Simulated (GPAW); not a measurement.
# BP (F-43m) in GPAW: notebook

One crystal, BP, is run at these levels: vdW-DF-cx, PBE; tasks: equation of state.

Everything below comes from runs of GPAW 26.7.0. Logs are shortened: lines on timing, memory, paths and dates and some standing lists are left out, and cuts for length are marked. The log counts tension as positive stress, the text compression.

**What was measured.**

From “Equation of state of single-crystal cubic boron phosphide”, 2014, arxiv:1407.1677, for a bulk crystal of BP at 300 K: bulk modulus 179 ± 1 GPa.

How close the calculation comes is told below.

### 1 Starting point

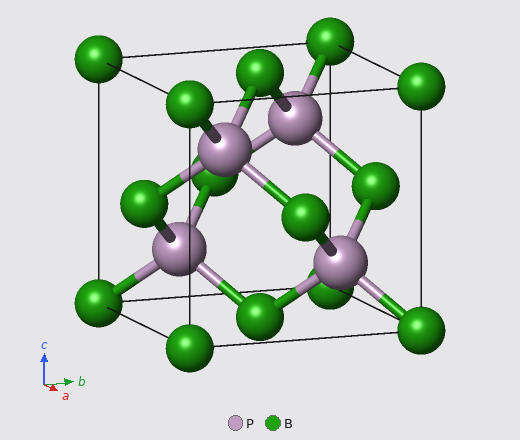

The structure, seen slightly off an axis (phosphorus pink, boron green).

### 2 Equation of state, vdW-DF-cx

Contents of run.py:

```python
from ase import Atoms
from ase.eos import EquationOfState
from ase.io import Trajectory
from ase.units import GPa
from gpaw import GPAW, PW

atoms = Atoms(['P', 'B'],
              cell=[[0.0, 2.269, 2.269],
                    [2.269, 0.0, 2.269],
                    [2.269, 2.269, 0.0]],
              scaled_positions=[[0.75, 0.75, 0.75],
                                [0.0, 0.0, 0.0]],
              pbc=True)

traj = Trajectory('eos.traj', 'w')
volumes, energies = [], []
for x in [0.94, 0.96, 0.98, 1.0, 1.02, 1.04, 1.06]:
    a = atoms.copy()
    a.set_cell(atoms.cell * x**(1 / 3), scale_atoms=True)
    calc = GPAW(mode=PW(800),
                xc={'name': 'vdW-DF-cx', 'backend': 'libvdwxc'},
                kpts={'size': (10, 10, 10), 'gamma': True},
                occupations={'name': 'fermi-dirac', 'width': 0.05},
                nbands=11,
                convergence={'density': 1e-05, 'energy': 1e-05},
                maxiter=150,
                txt=f'eos-{x:.2f}.txt')
    a.calc = calc
    energies.append(a.get_potential_energy(force_consistent=True))
    volumes.append(a.get_volume())
    calc.write(f'eos-{x:.2f}.gpw')
    traj.write(a)
    print(f'{x:.2f} {volumes[-1]:10.4f} A^3 {energies[-1]:14.6f} eV', flush=True)

v0, e0, B = EquationOfState(volumes, energies, eos='birchmurnaghan').fit()
print(f'V0 = {v0:.4f} A^3, E0 = {e0:.6f} eV, B0 = {B / GPa:.2f} GPa')
```

Potentials or basis: GPAW PAW data sets (gpaw-data 1.2.1), pw.

The run is started by

```console
$ OMP_NUM_THREADS=1 python run.py
```

The log of the run:

```text
__  _  _
 | _ |_)|_||  |
 |__||  | ||/\| - 26.7.0

Input parameters:
  mode=PW(ecut=800.0),
  convergence={'density': 1e-05, 'energy': 1e-05},
  kpts=MonkhorstPack(size=(10, 10, 10), gamma=True),
  maxiter=150,
  nbands=11,
  occupations=Occupations(name='fermi-dirac', width=0.05),
  xc=XC(name='vdW-DF-cx', backend='libvdwxc')

Diagonalizing LCAO Hamiltonian
Converting LCAO to pw mode

                  P

       B

Atoms  # Å, Bohr magnetons
|   | symbol |        x |        y |        z |    initial magnetic moments |
|---|--------|----------|----------|----------|-----------------------------|
| 0 |      P | 3.334021 | 3.334021 | 3.334021 | ( 0.0000,  0.0000,  0.0000) |
| 1 |      B | 0.000000 | 0.000000 | 0.000000 | ( 0.0000,  0.0000,  0.0000) |

Unit cell  # Å
| periodic |        x |        y |        z |  lengths |    angles |
|----------|----------|----------|----------|----------|-----------|
|      yes | 0.000000 | 2.222681 | 2.222681 | 3.143345 | 60.000000 |
|      yes | 2.222681 | 0.000000 | 2.222681 | 3.143345 | 60.000000 |
|      yes | 2.222681 | 2.222681 | 0.000000 | 3.143345 | 60.000000 |

Number of symmetries: 24
Symmetry operations  # r_c * U_cc + t_c -> r_c
|    | kind |            matrix            |
|----|------|------------------------------|
|  0 |  E   |  1, 0, 0,  0, 1, 0,  0, 0, 1 |
|  1 |  σ   |  1, 0, 0,  0, 0, 1,  0, 1, 0 |
|  2 |  σ   |  1, 0,-1,  0, 1,-1,  0, 0,-1 |
|  3 |  C3  |  1, 0,-1,  0, 0,-1,  0, 1,-1 |
|  4 |  C3  |  1,-1, 0,  0,-1, 1,  0,-1, 0 |
|  5 |  σ   |  1,-1, 0,  0,-1, 0,  0,-1, 1 |
|  6 |  σ   |  0, 1, 0,  1, 0, 0,  0, 0, 1 |
|  7 |  C3  |  0, 1, 0,  0, 0, 1,  1, 0, 0 |
|  8 |  C2  |  0, 1,-1,  1, 0,-1,  0, 0,-1 |
|  9 |  S4  |  0, 1,-1,  0, 0,-1,  1, 0,-1 |
| 10 |  C3  |  0, 0, 1,  1, 0, 0,  0, 1, 0 |
| 11 |  σ   |  0, 0, 1,  0, 1, 0,  1, 0, 0 |
| 12 |  S4  |  0, 0,-1,  1, 0,-1,  0, 1,-1 |
| 13 |  C3  |  0, 0,-1,  0, 1,-1,  1, 0,-1 |
| 14 |  S4  |  0,-1, 1,  1,-1, 0,  0,-1, 0 |
| 15 |  C2  |  0,-1, 1,  0,-1, 0,  1,-1, 0 |
| 16 |  C3  |  0,-1, 0,  1,-1, 0,  0,-1, 1 |
| 17 |  S4  |  0,-1, 0,  0,-1, 1,  1,-1, 0 |
| 18 |  S4  | -1, 1, 0, -1, 0, 1, -1, 0, 0 |
| 19 |  C3  | -1, 1, 0, -1, 0, 0, -1, 0, 1 |
| 20 |  C3  | -1, 0, 1, -1, 1, 0, -1, 0, 0 |
| 21 |  S4  | -1, 0, 1, -1, 0, 0, -1, 1, 0 |
| 22 |  σ   | -1, 0, 0, -1, 1, 0, -1, 0, 1 |
| 23 |  C2  | -1, 0, 0, -1, 0, 1, -1, 1, 0 |

BZ-sampling:
  Number of BZ points: 1000
  Number of IBZ points: 47

  Monkhorst-Pack size: [10, 10, 10]
  Monkhorst-Pack shift: [0.05, 0.05, 0.05]

K-points  # in reciprocal-cell coordinates
|     |                                coordinates |     weight |
|-----|--------------------------------------------|------------|
|   0 | (  0.00000000,   0.00000000,   0.00000000) | 0.00100000 |
|   1 | (  0.10000000,   0.10000000,   0.00000000) | 0.00600000 |
|   2 | (  0.10000000,   0.10000000,   0.10000000) | 0.00800000 |
|   3 | (  0.20000000,   0.10000000,   0.10000000) | 0.01200000 |
|   4 | (  0.20000000,   0.20000000,   0.00000000) | 0.00600000 |
|   5 | (  0.20000000,   0.20000000,   0.10000000) | 0.02400000 |
|   6 | (  0.20000000,   0.20000000,   0.20000000) | 0.00800000 |
|   7 | (  0.30000000,   0.20000000,   0.10000000) | 0.02400000 |
|   8 | (  0.30000000,   0.20000000,   0.20000000) | 0.02400000 |
|   9 | (  0.30000000,   0.30000000,   0.00000000) | 0.00600000 |
| ... |                                            |            |
|  46 | (  0.50000000,   0.50000000,   0.50000000) | 0.00400000 |

Plane wave coefficients: 1158
Cutoff: 800.0 eV

Spin-components: 1 (collinear spins)
Bands:           11
Projectors:      10
Spin-degeneracy: 2
Datatype:        complex128

Parallelization:
  kpt:    1
  domain: 1
  band:   1

Density:
  Valence electrons: 8.0
  Components: 1
  Grid points: [21 21 21]
  Charge: 0.0  # |e|

Potential:
  Grid points: [21 21 21]

species:
  P:
    name:    Phosphorus
    Z:       15.0
    valence: 5
    core:    10
    charge:  0.0  # [|e|]
    compensation charges:
      type: gauss
      rc: 0.30  # [Å]
      lmax: 2
    cutoffs:
      filter: 1.69  # [Å]
      core: 1.81  # [Å]
    projectors
    | kind |    occ | energy [eV] | rcut [Å] |
    |------|--------|-------------|----------|
    |   3s |  2.000 |     -13.968 |    0.953 |
    |   3p |  3.000 |      -5.506 |    0.953 |
    |    s |        |      13.244 |    0.953 |
    |    p |        |      21.705 |    0.953 |
    |    d |        |       0.000 |    0.953 |

    Using partial waves for P as LCAO basis

  B:
    name:    Boron
    Z:       5.0
    valence: 3
    core:    2
    charge:  0.0  # [|e|]
    compensation charges:
      type: gauss
      rc: 0.20  # [Å]
      lmax: 2
    cutoffs:
      filter: 1.14  # [Å]
      core: 1.38  # [Å]
    projectors
    | kind |    occ | energy [eV] | rcut [Å] |
    |------|--------|-------------|----------|
    |   2s |  2.000 |      -9.443 |    0.635 |
    |   2p |  1.000 |      -3.606 |    0.635 |
    |    s |        |      17.768 |    0.635 |
    |    p |        |      23.605 |    0.635 |
    |    d |        |       0.000 |    0.635 |

    Using partial waves for B as LCAO basis

Reference energy: -9972.403226  # eV

eigensolver:
  PPCG
  Converge bands: occupied
  niter=2

density mixing:
  MSR1-Mixer
  Pratt-step length: 0.05
  Maximum mixing coefficient: 0.75
  Old densities: 10
  SVD Regularization: 0.005
  Good broyden scale: 1.0
  Trust region scale: 1.0
  Backstep threshold: 4.0
  History deletion threshold: 6.0
  Fourier metric: weight=20.0, sigma=0.015

occupation numbers:
  Fermi-Dirac:
    width: 0.0500  # eV

poisson solver:
  ecut: 6400.0  # eV

xc functional:
  name: vdW-DF-cx with libvdwxc
  Mode: serial
  Semilocal: GGA_X_LV_RPW86+LDA_C_PW with 2 nearest neighbor stencil
  Local blocksize: 42 x 42 x 42
  PAW datasets: PBE

convergence criteria:
- Maximum integral of absolute [dens]ity change: 1e-05 electrons / valence electron
- Maximum [total energy] change in last 3 cyles: 1e-05 eV / valence electron
- Maximum integral of absolute [eigenst]ate change: 4e-08 eV^2 / valence electron
maximum number of iterations: 150

SCF iterations
|iter     | |      energy | eigst |  dens |
|---------|-|-------------|-------|-------|
|iter:   1| |   -4.948549 | +0.14 |       |
|iter:   2| |   -4.836143 | -2.09 | -0.70 |
|iter:   3| |   -4.303121 | -1.47 | -0.73 |
|iter:   4| |   -4.297825 | -3.04 | -1.44 |
|iter:   5| |   -4.298322 | -4.13 | -1.95 |
|iter:   6| |   -4.298372 | -5.40 | -2.57 |
|iter:   7| |   -4.298373c| -7.25 | -3.86 |
|iter:   8| |   -4.298373c| -8.74c| -4.43 |
|iter:   9| |   -4.298373c| -9.63c| -5.70c|

Converged in 9 steps
Energy contributions relative to reference atoms: (reference = -9972.403226)

Energy contributions:
  Kinetic:          18.085294
  Coulomb:         -15.100598
  Zero:             -0.042758
  External:          0.000000
  Xc:               -7.240311
  Entropy:          -0.000000
  Spinorbit:         0.000000
  ----------------------------
  Free energy:      -4.298373
  Extrapolated:     -4.298373

dipole moment: (-3.178442, -3.178442, -3.178442)  # |e|*Ang

Fermi level: 9.548
Eigenvalues  # (at kpt = [0.000, 0.000, 0.000])
| band index |      eig [eV] | occ [0-2] |
|------------|---------------|-----------|
|          0 |        -7.007 |     2.000 |
|          1 |         9.004 |     2.000 |
|          2 |         9.004 |     2.000 |
|          3 |         9.004 |     2.000 |
|          4 |        12.509 |     0.000 |
|          5 |        12.509 |     0.000 |
|          6 |        12.509 |     0.000 |
|          7 |        17.426 |     0.000 |
|          8 |        20.915 |     0.000 |
|          9 |        21.196 |     0.000 |
|         10 |        21.196 |     0.000 |

Gap: 1.132 eV
Transition (v -> c):
  (s=0, k=0, n=3, [0.00, 0.00, 0.00]) -> (s=0, k=24, n=4, [0.40, 0.40, 0.00])
Direct/indirect transitions are different
Direct gap: 3.505 eV
Transition at: (s=0, k=0, n=3, [0.00, 0.00, 0.00])
# Writing to eos-0.94.gpw (mode='')
```

stdout:

```text
0.94    21.9615 A^3      -4.298373 eV
0.96    22.4287 A^3      -4.328180 eV
0.98    22.8960 A^3      -4.346092 eV
1.00    23.3633 A^3      -4.353157 eV
1.02    23.8305 A^3      -4.350440 eV
1.04    24.2978 A^3      -4.338876 eV
1.06    24.7651 A^3      -4.319351 eV
V0 = 23.4608 A^3, E0 = -4.353356 eV, B0 = 164.63 GPa
```

eos-0.96.txt:

```text
SCF iterations
|iter     | |      energy | eigst |  dens |
|---------|-|-------------|-------|-------|
|iter:   1| |   -4.938086 | +0.13 |       |
|iter:   2| |   -4.832109 | -2.09 | -0.70 |
|iter:   3| |   -4.332571 | -1.50 | -0.74 |
|iter:   4| |   -4.327700 | -3.07 | -1.45 |
[... 32 lines left out ...]
|          5 |        12.198 |     0.000 |
|          6 |        12.198 |     0.000 |
|          7 |        16.819 |     0.000 |
|          8 |        20.482 |     0.000 |
|          9 |        20.860 |     0.000 |
|         10 |        20.860 |     0.000 |

Gap: 1.159 eV
Transition (v -> c):
  (s=0, k=0, n=3, [0.00, 0.00, 0.00]) -> (s=0, k=24, n=4, [0.40, 0.40, 0.00])
Direct/indirect transitions are different
Direct gap: 3.468 eV
Transition at: (s=0, k=0, n=3, [0.00, 0.00, 0.00])
# Writing to eos-0.96.gpw (mode='')
```

Run time: 37 s. Hardware: 1 thread of AMD EPYC 9R45 (Zen 5), shared host; peak memory 0.29 GiB.

Results:

- Equilibrium volume: 11.73 Å³/atom
- Bulk modulus: 165 GPa
- Pressure derivative of the bulk modulus: 4.0

Energy against volume, from the lowest point:
```tsv
volume (Å³/atom)	energy (meV/atom)
10.981	27.39
11.214	12.49
11.448	3.53
11.682	0.00
11.915	1.36
12.149	7.14
12.383	16.90
```

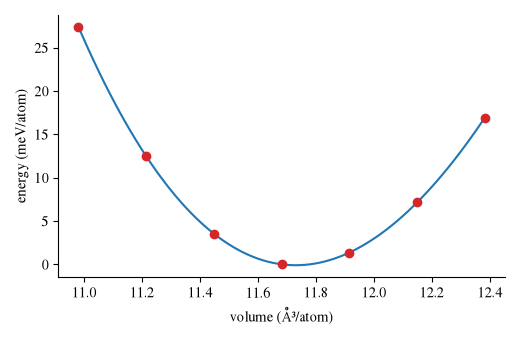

E(V) and its fit.

Caveat: the PAW data sets were made with another functional, which shifts forces and pressure a little.

(Continued in part 2 of 2.)
